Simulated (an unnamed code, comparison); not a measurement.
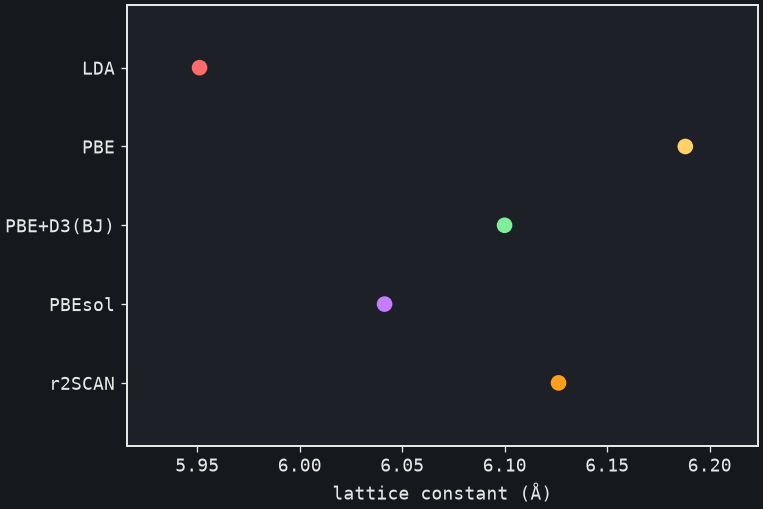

The plot gives the lattice constant c (P-3m1, standard setting, hexagonal axes) of La₂O₃ (P-3m1 lanthanum oxide), space group P-3m1 (No. 164) by several levels of theory; the measured value is left out.

Computed with the unnamed code: density functional and related methods for the ideal system with static nuclei, beside a published experiment.

The measurement: powder XRD; commercial precursor powder.

Settings: LDA: 420 eV, k mesh 9×9×4, own relaxed cell; PBE: 420 eV, k mesh 9×9×4, own relaxed cell; PBE+D3(BJ): 420 eV, k mesh 9×9×4, own relaxed cell; PBEsol: 420 eV, k mesh 9×9×4, own relaxed cell; r2SCAN: 500 eV, k mesh 9×9×4, own relaxed cell.

> What does the experiment give, and which level comes nearest?

The measured value is 6.132 Å. Nearest: r2SCAN. From nearest to farthest: r2SCAN 6.126 (−0.1 %); PBE+D3(BJ) 6.100 (−0.5 %); PBE 6.188 (+0.9 %); PBEsol 6.041 (−1.5 %); LDA 5.951 (−3.0 %) (values in Å). The measurement lies within the span of the levels: LDA falls short and PBE overshoots, the usual pattern of over- and underbinding.

Caveats: about the measurement: mixed-phase precursor powder, partly converted to La(OH)3; paper miscalls the phase tetragonal; fit not explicitly stated, ICSD card cited; about the measurement and the calculation: same axis of the same P-3m1 phase, measured presumably at room temperature against static nuclei; the paper may quote a reference card rather than its own fit.

Notes kept with the whole set of runs made for this paper; some concern runs or levels that aren't shown here:
- Cells, moduli and phonons were computed without spin-orbit coupling.
- Finished on this crystal but giving none of the quantities compared: PBEsol+SOC.

Wall time of the runs with 5 atoms in the input, where recorded: PBEsol single point, 1.8 s; PBE cell relaxation, 5.8 s; PBE+D3(BJ) cell relaxation, 17 s; LDA cell relaxation, 17 s; PBEsol cell relaxation, 21 s; r2SCAN cell relaxation, 24 s. They ran on 2 threads of Intel Xeon 6975P-C (Granite Rapids) or Intel Xeon Platinum 8375C (Ice Lake), where recorded. Each time covers all that its run computed. Some hosts were shared, so the times are rough. The unnamed code was a development build.
